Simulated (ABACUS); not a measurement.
# Energy of HfN along an even scaling of the cell

System: HfN (Fm-3m, 2 atoms in the cell).
Method: Kohn-Sham DFT of a periodic cell, PBE, PseudoDojo NC SR 0.4.1 PBE standard, no spin polarisation (ABACUS 3.10.1).

The 7 runs differ only in the geometry, by an even scaling of the cell at fixed fractional positions. The structure derives from an entry of the Crystallography Open Database.

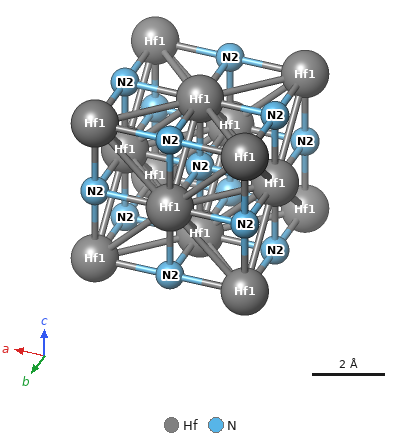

Figure 1. The structure of run 4 (ball-and-stick view of the cell 4 times as large as that of the calculation, set on its symmetry axes, seen at an oblique angle; atoms are numbered from 1 in the order of the input).

### Input file of run 4
```
INPUT_PARAMETERS
suffix              HfN
calculation         scf
basis_type          pw
pseudo_dir          ./
symmetry            1
dft_functional      pbe
ecutwfc             84
pseudo_rcut         10
nspin               1
nbands              13
ks_solver           dav
smearing_method     fd
smearing_sigma      0.00367493
scf_thr             1e-08
scf_nmax            100
mixing_type         broyden
mixing_beta         0.7
cal_force           1
cal_stress          1
kpar                4
```

### File STRU of run 4
```
ATOMIC_SPECIES
Hf 178.4900 Hf.upf
N 14.0070 N.upf

LATTICE_CONSTANT
1.8897261246

LATTICE_VECTORS
0.0000000000 2.2560000000 2.2560000000
2.2560000000 0.0000000000 2.2560000000
2.2560000000 2.2560000000 0.0000000000

ATOMIC_POSITIONS
Direct

Hf
0.0
1
0.0000000000 0.0000000000 0.0000000000 1 1 1

N
0.0
1
0.5000000000 0.5000000000 0.5000000000 1 1 1
```

### File KPT of run 4
```
K_POINTS
0
Gamma
10 10 10 0 0 0
```

Command:
```bash
OMP_NUM_THREADS=1 mpirun -np 4 abacus > log
```

Run 3 differs from it as follows:
```diff
-0.0000000000 2.2560000000 2.2560000000
-2.2560000000 0.0000000000 2.2560000000
-2.2560000000 2.2560000000 0.0000000000
+0.0000000000 2.2408586042 2.2408586042
+2.2408586042 0.0000000000 2.2408586042
+2.2408586042 2.2408586042 0.0000000000
```

### Results, with one run withheld

| run | volume per atom (Å³) | free energy per atom, from the lowest run given (meV) | pressure (GPa) |
| --- | --- | --- | --- |
| 1 | 10.793 | 71.92 | 26.46 |
| 2 | 11.023 | 39.49 | 18.89 |
| 3 | 11.252 | ? | ? |
| 4 | 11.482 | 4.50 | 5.94 |
| 5 | 11.712 | 0.00 | 0.41 |
| 6 | 11.941 | 3.02 | −4.57 |
| 7 | 12.171 | 12.83 | −9.06 |

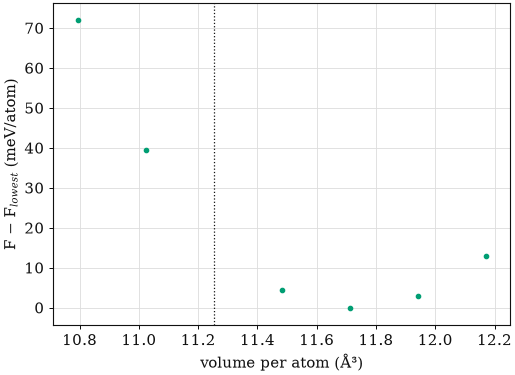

Figure 2. Free energy per atom of the runs given; the dotted line marks run 3.

Estimate the energy of run 3 from the others.

A cubic polynomial in V^(−2/3) (the Birch–Murnaghan form), fitted to the 6 runs given, misses them by at most 0.02 meV per atom. With x = V^(−2/3) − 0.19624 Å⁻², it reads F = 3.7623 + 2979.9 x + 5.8674e+05 x² + 3.6021e+05 x³ (meV per atom). At run 3 it gives 17.41 meV per atom, and the run itself gives 17.36. The slope of the fit gives a pressure −dF/dV of 12.11 GPa there, and the run prints 12.08 GPa. The fit has its minimum at 11.731 Å³ per atom, where V d²F/dV² gives 266 GPa: the bulk modulus at this level, since symmetry fixes the shape and the positions.

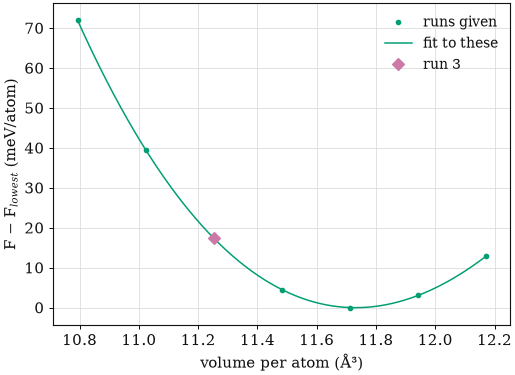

Figure 3. The fit and the withheld run.

### Some lines of the output (run 3)
```
[...]
 E_Fermi        1.4371077893         19.5528545750
 E_Fermi        1.4185683322         19.3006123200
 E_Fermi        1.4171866896         19.2818141084
 E_Fermi        1.4176544534         19.2881783613
 E_Fermi        1.4177209070         19.2890825096
 E_Fermi        1.4177501983         19.2894810380
 E_Fermi        1.4177491799         19.2894671811
 E_Fermi        1.4177451122         19.2894118374
 E_KS(sigma->0) -133.8215597590      -1820.7357279695
 E_Fermi        1.4177447005         19.2894062363
 final etot is -1820.7389154 eV
 EFERMI = 19.289406236 eV
 TOTAL-PRESSURE: 120.818094 KBAR
 !FINAL_ETOT_IS -1820.7389154305094507 eV
```

Notes: Spin–orbit coupling is left out, which matters for Hf. The cell holds an odd number of electrons but the run has no spin polarisation.

Time and hardware: 7 timed runs behind this (PBE equation of state; inputs of 2 atoms) needed 13 to 15 s of wall time each (median 14 s), on 4 MPI ranks of Intel Xeon Platinum 8175M (Skylake/Cascade Lake). The hosts were shared, so the times are rough.
